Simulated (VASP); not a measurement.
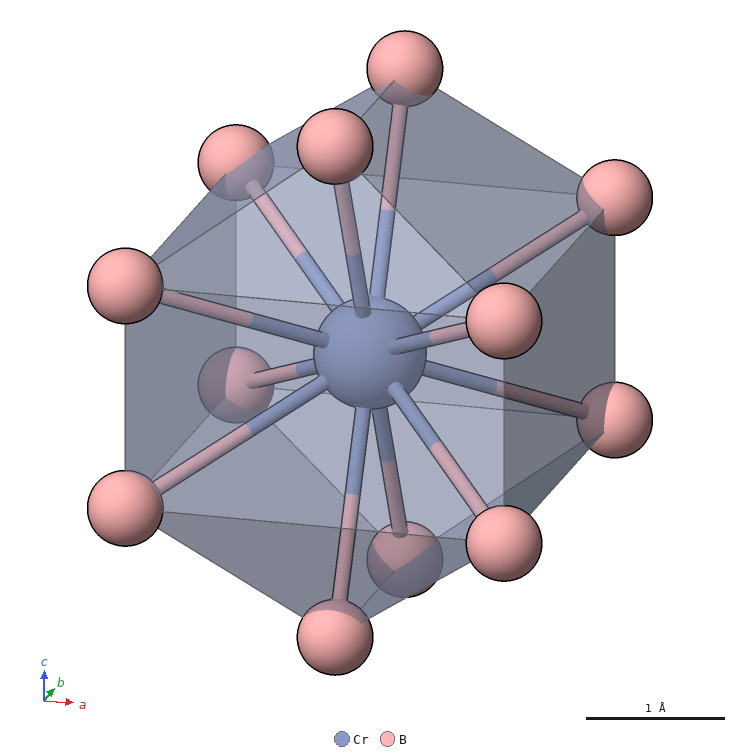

Coordination of Cr in CrB4 (Immm). Continuous shape measures are computed against ideal polyhedra (0 is ideal; above about 3 the distortion is strong). Origin: an entry of the Crystallography Open Database, as set up for an electronic-structure calculation.

Question: What geometry does the central atom have?

Answer: CrB12: a strongly distorted hexagonal prism (coordination number 12, S = 4.35; next best hexagonal antiprism, S = 11.4).

Question: Is there a pattern of short and long bonds?

Answer: Yes, a 4 + 8 pattern: 4 short (2.10 Å on average) and 8 long (2.22 Å).

Question: How long are the bonds?

Answer: 4 × Cr–B 2.10 Å and 8 × Cr–B 2.22 Å. The next neighbour, not counted, lies at 2.87 Å.

Run time: the PBE single point behind this (5 atoms in its input) took 5.2 min of wall time on one MPI rank of AMD EPYC 9R45 (Zen 5). Launch command: `mpirun -np 1 vasp_std > vasp.out`. The host was shared, so the time is rough.
